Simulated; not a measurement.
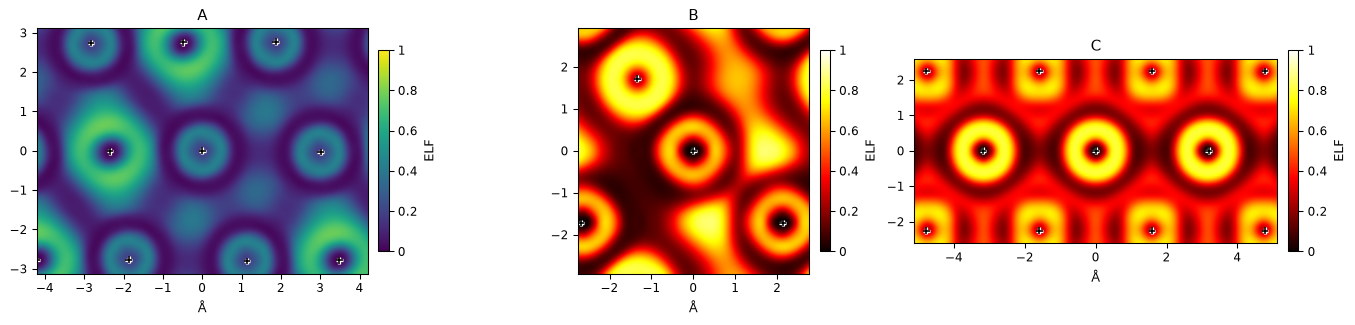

The ELF of 3 systems, each on a plane through atoms (crosses mark nuclei in the plane).

Method: DFT PBEsol, scalar-relativistic, plane waves, PAW.

System 1: Ti₂O, the (110) plane of the conventional cell. Space group P-3m1; not relaxed (largest force 1.3 eV/Å); computed pressure about −7 GPa in this cell; computed without spin polarisation.

```
Ti O
1.0
     2.97666    0.00000    0.00000
    -1.48833    2.57786    0.00000
     0.00000    0.00000    4.80544
Ti O
2 1
Direct
  0.66667 0.33333 0.27874
  0.33333 0.66667 0.72126
  0.00000 0.00000 0.00000
```

System 2: Mg₂C₃, the (111) plane of the conventional cell. Space group C2/m.

```yaml
crystal:
  lattice:
    - [4.79718, 0.00000, 0.00584]
    - [0.00000, 4.65479, 0.00000]
    - [-1.21264, 0.00000, 4.82840]
  atoms:
    - { symbol: Mg, position: [0.30926, 0.50000, 0.19963] }
    - { symbol: Mg, position: [0.80926, 0.00000, 0.19963] }
    - { symbol: Mg, position: [0.19074, 0.00000, 0.80037] }
    - { symbol: Mg, position: [0.69074, 0.50000, 0.80037] }
    - { symbol: C, position: [0.30026, 0.00000, 0.26280] }
    - { symbol: C, position: [0.80026, 0.50000, 0.26280] }
    - { symbol: C, position: [0.19974, 0.50000, 0.73720] }
    - { symbol: C, position: [0.69974, 0.00000, 0.73720] }
    - { symbol: C, position: [0.00000, 0.50000, 0.50000] }
    - { symbol: C, position: [0.50000, 0.00000, 0.50000] }
```

System 3: ZrOs, the (101̄) plane of the conventional cell. Space group Pm-3m; computed pressure about 15 GPa in this cell; computed without spin polarisation.

```
CELL_PARAMETERS angstrom
3.18428 0.00000 0.00000
0.00000 3.18428 0.00000
0.00000 0.00000 3.18428
ATOMIC_POSITIONS crystal
Zr 0.50000 0.50000 0.50000
Os 0.00000 0.00000 0.00000
```

Q: Which map belongs to which system?

A: Panel A is system 2, Mg₂C₃: the plane holds Mg and C. Panel B is system 1, Ti₂O: the plane holds Ti and O. Ti–O (2.18 Å): the ELF peaks at about 0.80 in the valence shell of O, 0.6 Å from its nucleus, and is about 0.10 at the midpoint; no localised pair shows between them. Panel C is system 3, ZrOs: the plane holds Zr and Os. Zr–Os (2.76 Å): the ELF is about 0.30 at the midpoint (no shared electron pair shows on this line).

Time and hardware: 3 timed runs behind this (inputs of 2 to 5 atoms) took 16 s to 1.8 min of wall time each, on one thread of various Arm Neoverse processors. For example: PBEsol single point (3 atoms), 16 s; PBEsol cell relaxation (5 atoms), 1.8 min. Launch command: `dft run input.yaml --threads 1 --pin off --max-ram 2560MiB --backend cpu --events-out ev --progress --plain --runs-dir out`. Each time covers all that its run computed. The hosts were shared, so the times are rough. The program was a development build.
